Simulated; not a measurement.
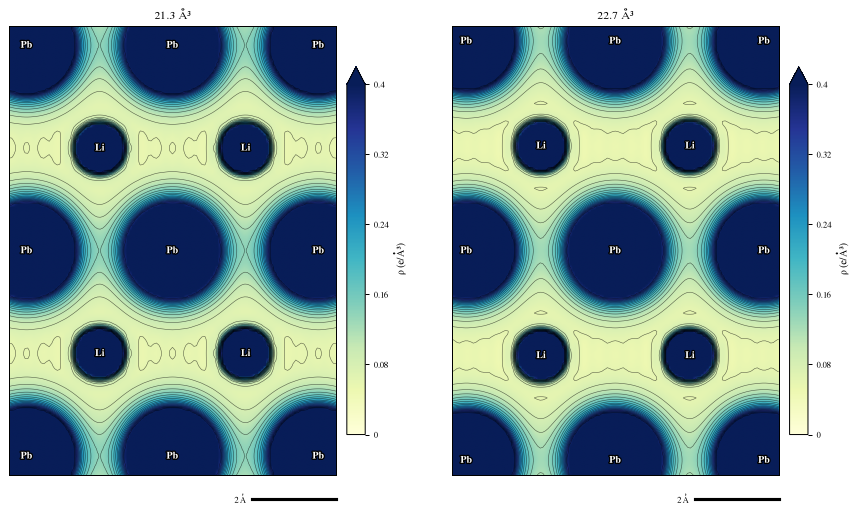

LiPb. The valence pseudo-density of cells scaled evenly to different volumes (given per atom above each panel), on the (110) plane of each (indices in the axes of the cell below), at one length scale and on one colour scale.

Method: Kohn-Sham DFT of a periodic cell, PBE, built-in PAW.

Core electrons are frozen (PAW), and the valence fields are smoothed inside the atomic spheres.

The largest cell:

```yaml
crystal:
  lattice:
    - [2.51001, 1.44916, 2.07633]
    - [-2.51001, 1.44916, 2.07633]
    - [0.00000, -2.89831, 2.07633]
  atoms:
    - { symbol: Pb, position: [0.00000, 0.00000, 0.00000] }
    - { symbol: Li, position: [0.50000, 0.50000, 0.50000] }
```

| volume (Å³/atom) | Li–Pb contact in the plane (Å) | ρ at its midpoint (e/Å³) | pressure (GPa) | 
| --- | --- | --- | --- |
| 21.32 | 3.017 | 0.148 | 2.5 | 
| 21.77 | 3.038 | ? | ? | 
| 22.66 | 3.079 | 0.134 | 0.3 | 

Question: Estimate the missing row, and compare with the calculation.

Answer: Over the known rows ln ρ falls by 1.60 per Å of Li–Pb distance (the line through the two), which gives 0.143 e/Å³ at 3.038 Å; the calculation gives 0.143 e/Å³. For the pressure, a straight line in volume between the neighbouring rows gives 1.8 GPa; the calculation gives 1.7.

Timing: 3 timed runs behind this (PBE single point; inputs of 2 atoms) took 1.6 s of wall time each, on 2 threads of Arm Neoverse V1. Launch command: `dft run input.yaml --threads 2 --pin off --max-ram 5120MiB --backend cpu --events-out ev --progress --plain --runs-dir out`. The hosts were shared, so the times are rough. The program was a development build.
